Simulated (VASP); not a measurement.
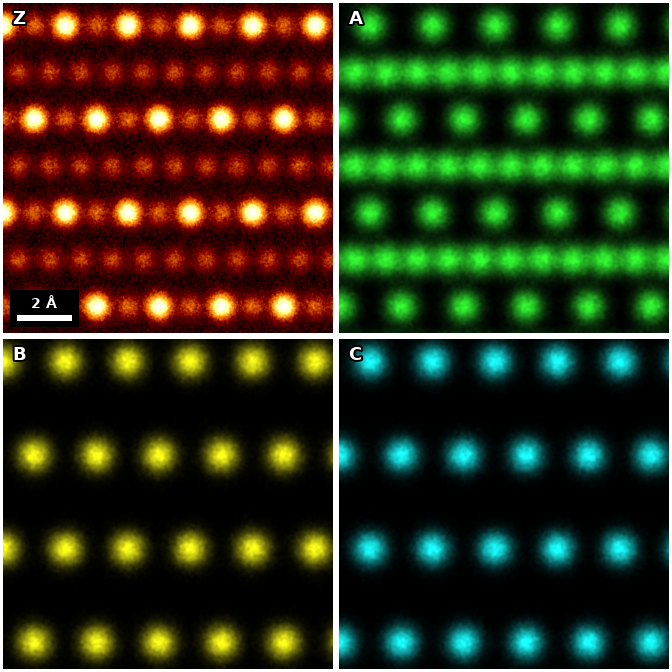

Ca3SnO (Pm-3m, No. 221) along [221]. Panel Z: The image is simulated as a sum over atoms of Z^1.7, blurred by a 0.64 Å probe (no channelling). The probe carries 15 % of its weight in a tail 2.5 times as wide. The display is stretched by a gamma of 0.65; percentages refer to the linear signal. Shot noise was added. The other panels are simulated element maps (the number of atoms of one element along the beam, blurred by 0.9 Å, with counting noise; each on its own scale, no channelling). Structure: an entry of the Crystallography Open Database, as set up for an electronic-structure calculation.

Space group Pm-3m (No. 221). a = 4.834 Å, b = 4.834 Å, c = 4.834 Å, α = 90.00°, β = 90.00°, γ = 90.00°
| atom | site | symmetry | x | y | z |
| --- | --- | --- | --- | --- | --- |
| Sn | 1a | m-3m | 0.0000 | 0.0000 | 0.0000 |
| Ca | 3c | 4/mm.m | 0.5000 | 0.5000 | 0.0000 |
| O | 1b | m-3m | 0.5000 | 0.5000 | 0.5000 |

### Which element does each lettered map show?

A: Ca, B: Sn, C: O. The projected cell (2.28 × 3.60 Å, 108°) holds 4 columns: 2 of Ca, 1 of Sn and 1 of Ca + O. Columns shared by several elements: Ca + O.

Cost: the PBE single point behind this (5 atoms in its input) needed 2.3 min (wall time) on one MPI rank of AMD EPYC 7R43 (Zen 3). Launch command: `mpirun -np 1 vasp_std > vasp.out`. The host was shared, so the time is rough.
